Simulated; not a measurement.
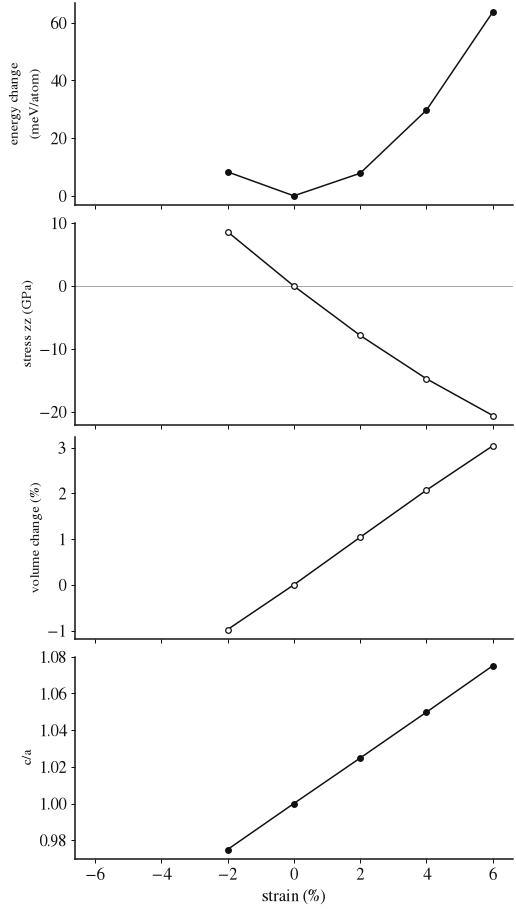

Plotted: energy change, stress zz, volume change and c/a against strain for Mo, space group Im-3m (No. 229).

Structure:
```
CELL_PARAMETERS angstrom
3.15043 0.00000 0.00000
0.00000 3.15043 0.00000
0.00000 0.00000 3.15043
ATOMIC_POSITIONS crystal
Mo 0.00000 0.00000 0.00000
Mo 0.50000 0.50000 0.50000
```

How it was computed, with an electronic-structure code: energy, stress and cell of a relaxed crystal along a series of strains, atoms and what the cell freedom names relaxed within the symmetry; stress is positive in compression; plane waves with PAW datasets, Γ-centred k mesh; energies extrapolated to zero smearing. Level: r2SCAN, no spin polarisation.

wave cutoff 500 eV; k mesh 16×16×16; occupations Gaussian; smearing width 0.1 eV; strain kind uniaxial along c; cell freedom lengths a and b free, angles held.

The points at strain −6 % and −4 % are left out of the plot. What values does the calculation give there?

```csv
strain (%),energy change (meV/atom),stress zz (GPa),volume change (%),c/a
-6,79.54,27.21,-2.77,0.9242
-4,34.19,17.75,-1.89,0.9496
```

Wall times with 2 atoms in the input: r2SCAN single point, 22 s on one thread of Intel Xeon at 2.5 GHz (Skylake/Cascade Lake); r2SCAN cell relaxation (6 runs), 1.7 to 2.1 min each on one thread of Arm Neoverse V2. This isn't a like-for-like benchmark. The hosts were shared, so the times are rough. The program was a development build.
